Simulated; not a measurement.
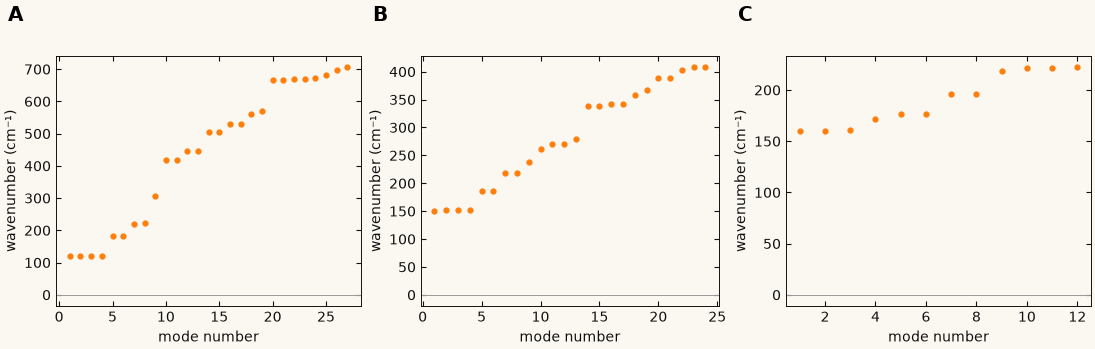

Each panel shows the zone-centre optical phonon frequencies (the three acoustic modes are left out) for one of these solids: B₃Ru₂, P6_3/mmc (No. 194), 9.5 Å³/atom; Mo₂W₃, R-3m (No. 166), 16.0 Å³/atom; Si₂W, P6_222 (No. 180), 13.6 Å³/atom.

Computed with an electronic-structure code: harmonic phonon frequencies at the zone centre with atoms at rest in the given cell, without the long-range term of polar modes, the three translations left out, imaginary frequencies are negative; plane waves with PAW datasets, Γ-centred k mesh. Level: PBE, no spin polarisation.

Q: Match the panels to the solids.

A: A is B₃Ru₂ (modes from 118.9 to 706.2 cm⁻¹); B is Si₂W (modes from 151.1 to 408.1 cm⁻¹); C is Mo₂W₃ (modes from 159.9 to 222.3 cm⁻¹).

For B₃Ru₂, limits of the calculation: metal sensitive to the k mesh.

For Mo₂W₃, limits of the calculation: metal sensitive to the k mesh.

For Si₂W, limits of the calculation: a crossing between the sampled k points may be missed.

Time and hardware: 3 timed runs behind this (PBE phonon) needed 12 to 17 min of wall time each, on one thread of AMD EPYC 9R45 (Zen 5) or Intel Xeon 6975P-C (Granite Rapids). The hosts were shared with other jobs. The program was a development build.
